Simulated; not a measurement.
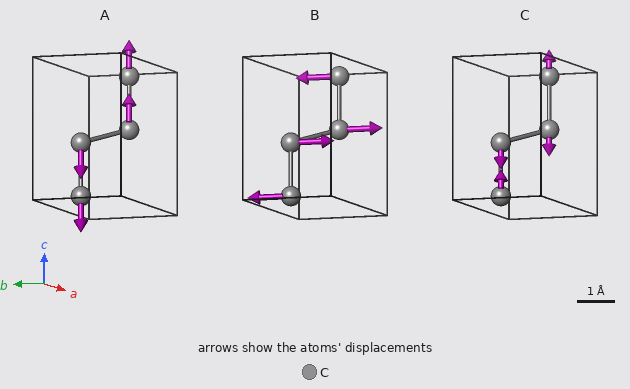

Three optical modes of solid C relaxed at 15 GPa at the zone centre, in no order (one member of each degenerate set). The purple arrows are the displacements of the atoms (eigenvector over the root of the mass), of arbitrary overall length and sign. A ball-and-stick model of the cell of the calculation, seen from a free direction.

These are results of DFT PBEsol, scalar-relativistic, plane waves, PAW, not measurements. Settings: plane-wave cutoff 420 eV; k-point mesh 12 × 12 × 6; occupations fixed; target pressure 15 GPa; no spin polarisation.

Frequencies are those without the non-analytic (LO–TO) term.

> Rank the modes by frequency, softest first.

B (526 cm⁻¹), C (1112 cm⁻¹), A (1265 cm⁻¹). B, E₂u: All motion is along b; atoms of one kind move against one another, with no net shift of their sublattice; the C–C bond lengths don't change to first order, so for these it is a bending, tilting or sliding motion. C, B₂u: All motion is along c; atoms of one kind move against one another, with no net shift of their sublattice; of the bonds it mainly stretches C–C, some lengthening while others shorten. A, B₁g: All motion is along c; atoms of one kind move against one another, with no net shift of their sublattice; it mainly bends the C–C bonds.

Run time: the PBEsol phonon run behind this needed 30 s of wall time on one thread of Intel Xeon 6975P-C (Granite Rapids), with a peak memory of 0.63 GiB. Launch command: `dft run input.yaml --threads 1 --pin off --max-ram 3072MiB --backend cpu --events-out ev --progress --plain --runs-dir out`. The host was shared, so the time is rough. The program was a development build.
